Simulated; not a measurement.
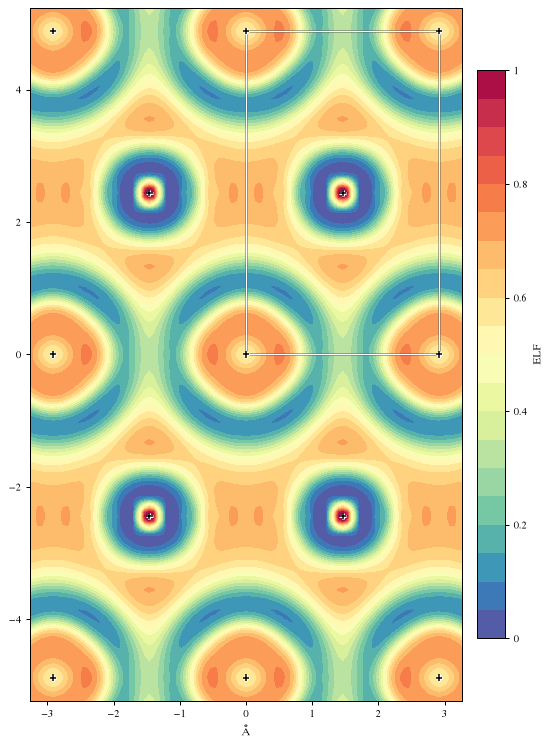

The ELF on a plane through atoms (crosses mark nuclei in the plane).

All numbers below come from DFT PBE, scalar-relativistic, plane waves, PAW.

Candidates:
A. AlNi, a = 2.89 Å, b = 2.89 Å, c = 2.90 Å, α = 90.00°, β = 90.00°, γ = 90.00°. Space group Pm; a cell that goes back to a database of computed crystals (as listed there, or changed since), not necessarily the ambient phase; not relaxed (largest force 0.9 eV/Å); computed without spin polarisation; PAW files of the earlier set (soft_1).
B. TiAl, a = 2.92 Å, b = 2.92 Å, c = 3.91 Å, α = 90.00°, β = 90.00°, γ = 90.00°. Space group P4/mmm; computed pressure about −3 GPa in this cell; computed without spin polarisation; PAW files of the earlier set (soft_1).

Q: Which system is this?

A: Candidate B: TiAl on the (101) plane of the conventional cell, which holds Ti and Al. Ti–Al (2.84 Å): the ELF is about 0.35 at the midpoint. Ti–Ti (2.92 Å): the ELF is about 0.35 at the midpoint.

Timing: of two timed runs behind this (PBE single point; inputs of 2 atoms), the shorter needed 12 s of wall time and the longer 35 s, on 1 to 4 threads of Arm Neoverse V1. The hosts were shared, and the program was a development build.
